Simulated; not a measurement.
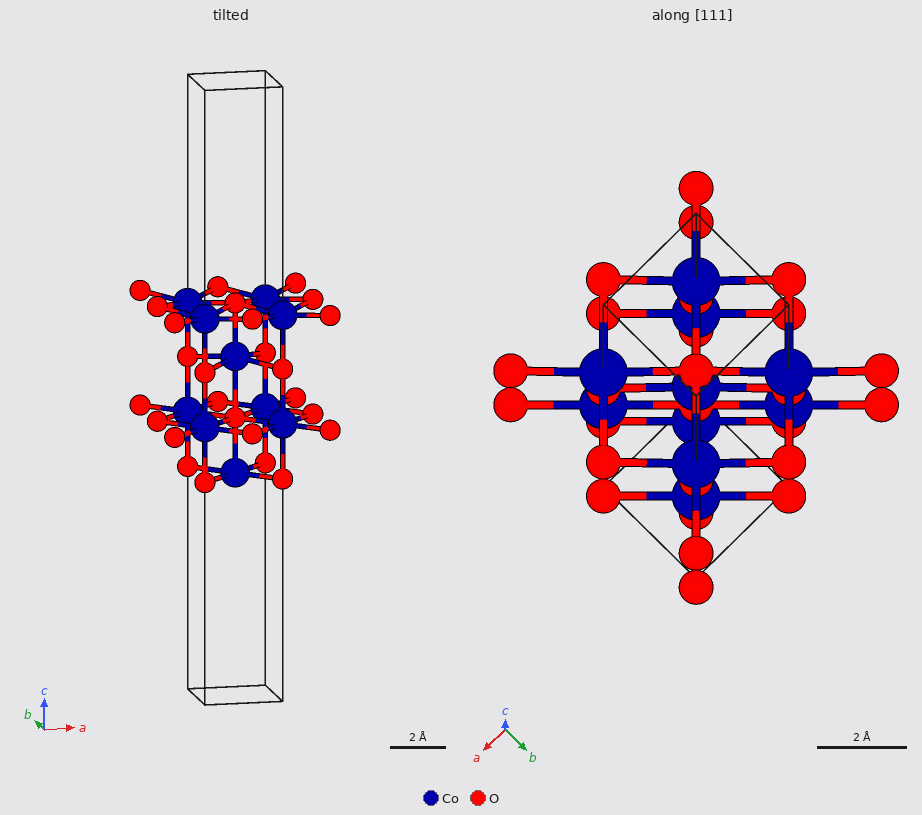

Crystal structure, ball-and-stick style, seen slightly off an axis and along [111]. The wireframe shows the simulation cell. A few atoms beyond the faces are included.

- Chemical formula CoO.
- Content of the cell: 4 Co, 4 O (Z = 4).
- Within bonding distance, the neighbour counts come to Co 5 to 6 (mean 5.5) and O 5 to 6 (mean 5.5). Some metal-metal contacts may not be counted.
- The contacts within bonding distance build CoO layers parallel to (001).

The structure comes from a structure based on an entry of the Crystallography Open Database, from which, or from its relaxed cell, a slab was cut. The atoms were relaxed in a fixed cell with DFT PBEsol, scalar-relativistic, plane waves, PAW, but for four held in place.

Timing: a run of the PBEsol relaxation behind this (8 atoms in its input) took 4.8 min on 2 threads of AMD EPYC 7R43 (Zen 3), with a peak memory of 0.76 GiB. The host was shared with other jobs. The program was a development build.
